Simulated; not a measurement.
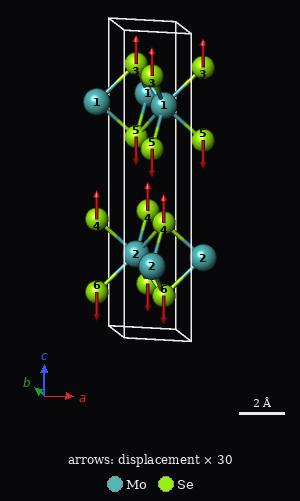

A relaxation of a crystal of MoSe₂ (set up in P6_3/mmc). The starting structure is drawn; red arrows show the displacements, magnified 30 times.

A ball-and-stick model of the cell of the calculation, seen from a free direction.

Case: equal strain along all axes, cell held, atoms relaxed: -4.5 %.

Computed with DFT PBE, scalar-relativistic, plane waves, PAW.

Input
```yaml
crystal:
  lattice:
    - [3.1714734718, 0.0, 0.0]
    - [-1.5857367359, 2.746576594, 0.0]
    - [0.0, 0.0, 14.1620694348]
  atoms:
    - { symbol: Mo, position: [0.6666666667, 0.3333333333, 0.75] }
    - { symbol: Mo, position: [0.3333333333, 0.6666666667, 0.25] }
    - { symbol: Se, position: [0.3333333333, 0.6666666667, 0.8684998514] }
    - { symbol: Se, position: [0.6666666667, 0.3333333333, 0.3684998514] }
    - { symbol: Se, position: [0.3333333333, 0.6666666667, 0.6315001486] }
    - { symbol: Se, position: [0.6666666667, 0.3333333333, 0.1315001486] }
basis:
  ecutwfc: 420
kpoints:
  mp_grid: { grid: [9, 9, 2] }
hamiltonian:
  xc: pbe
scf:
  occupations: { method: gaussian, width: 0.02 }
output:
  forces: true
  stress: true
  eigenvalues: true
  write_density: true
  write_potential: true
  elf: true
  volumetric_format: npy
relax:
  adjacent_minimum: "off"
  f_tol: 0.008
  max_steps: 40
```

Run as
```bash
dft run input.yaml --threads 1 --pin off --max-ram 2560MiB --backend cpu --events-out ev --progress --plain --runs-dir out
```

What did the optimiser do to the structure, and how much energy did it gain?

The largest moves, 0.045 Å, are those of Se3, Se4, Se5 and Se6. Se5 goes along −c. Mo stays in place. The cell doesn't change. Some distances before and after: Mo1–Se3 2.484 → 2.514 Å. The space group stays P6_3/mmc (No. 194). The energy falls by 11.5 meV per atom in 3 accepted moves (4 points after the start). Largest force component: 0.78 eV/Å at the start, 0.0029 eV/Å at the end. 1 step only repeated the SCF at the same geometry. Cost: 53 s on 1 thread of AMD EPYC 7R43 64-Core Processor (Zen 3), with other jobs on the host, peak memory 0.52 GiB.
